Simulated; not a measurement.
The input:

```
crystal:
  lattice:
    - [2.5666581864, 0.0, 0.0]
    - [-1.2833290932, 2.2227911922, 0.0]
    - [0.0, 0.0, 25.4783381679]
  atoms:
    - { symbol: Cu, position: [0.6666666667, 0.3333333333, 0.2943677076] }
    - { symbol: Cu, position: [0.3333333333, 0.6666666667, 0.3766206246] }
    - { symbol: Cu, position: [0.0, 0.0, 0.4588735415] }
    - { symbol: Cu, position: [0.6666666667, 0.3333333333, 0.5411264585] }
    - { symbol: Cu, position: [0.3333333333, 0.6666666667, 0.6233793754] }
    - { symbol: Cu, position: [0.0, 0.0, 0.7056322924] }
basis:
  ecutwfc: 420
kpoints:
  mp_grid: { grid: [15, 15, 1] }
hamiltonian:
  xc: pbe
scf:
  occupations: { method: gaussian, width: 0.1 }
output:
  forces: true
  stress: true
  eigenvalues: true
  write_density: true
  write_potential: true
  elf: true
  volumetric_format: npy
efield:
  axis: 3
  dipole_correction: true
  ramp_width: 0.04
```

Run as:
```bash
dft run input.yaml --threads 4 --pin off --max-ram 8192MiB --backend cpu --events-out ev --progress --plain --runs-dir out
```

What does the potential across the slab give for the work function?

The work function is 4.81 eV on the top face and 4.82 eV on the bottom face. The two vacuum levels nearly agree, so the slab has next to no dipole along its normal. The outermost atoms are 10.5 Å apart, which leaves 15.0 Å of vacuum in a cell 25.5 Å high.

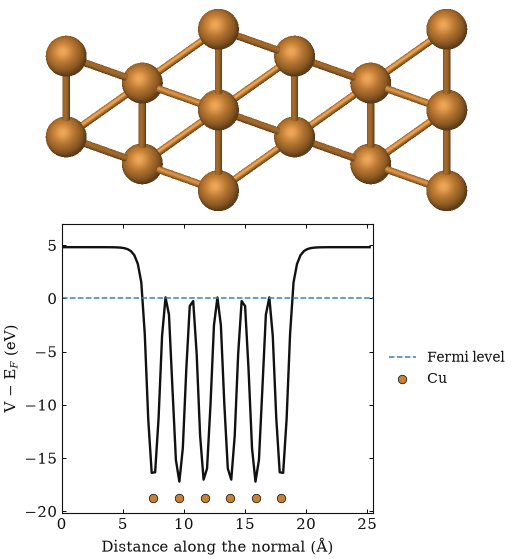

Plane-averaged electrostatic potential energy of an electron across the slab; circles at the bottom mark the heights of the atoms. The structure is drawn too.

Timing: the PBE single point behind this (6 atoms in its input) took 13 s of wall time on 4 threads of Arm Neoverse V1, with a peak memory of 0.61 GiB. The host was shared with other jobs. The program was a development build.
